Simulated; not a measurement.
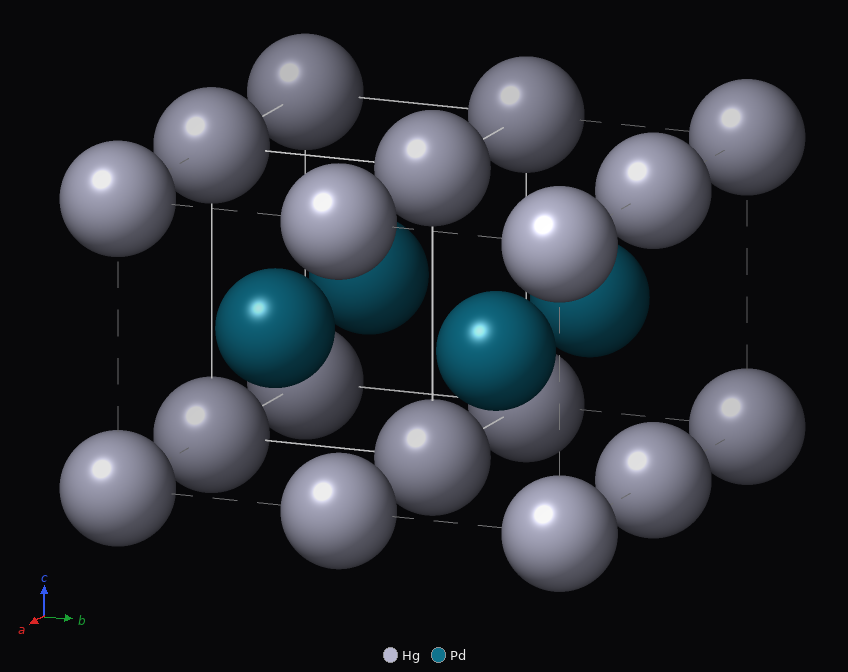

Spheres-only drawing of the structure, looking slightly off an axis. A 2×2×1 array of cells is drawn; the conventional unit cell has the solid edges.

- Its composition is HgPd.
- Its lattice is primitive tetragonal, its space group P4/mmm (No. 123).
- The structure type is CuAu (L1₀) type.
- In the cell are 1 Hg, 1 Pd, which makes 1 formula unit.
- Around each Hg lie eight Pd and four Hg in a distorted cuboctahedral arrangement. The Pd atoms are each bonded to eight Hg and four Pd in a distorted cuboctahedral arrangement.

The structure was taken from a structure as deposited in the Crystallography Open Database. Earlier steps of the study may have refined or changed the cell and positions. It was the input of a calculation with the program.

Cost: a run of the PBE single point behind this (2 atoms in its input) needed 10 s of wall time on one thread (processor not recorded). The program was a development build.
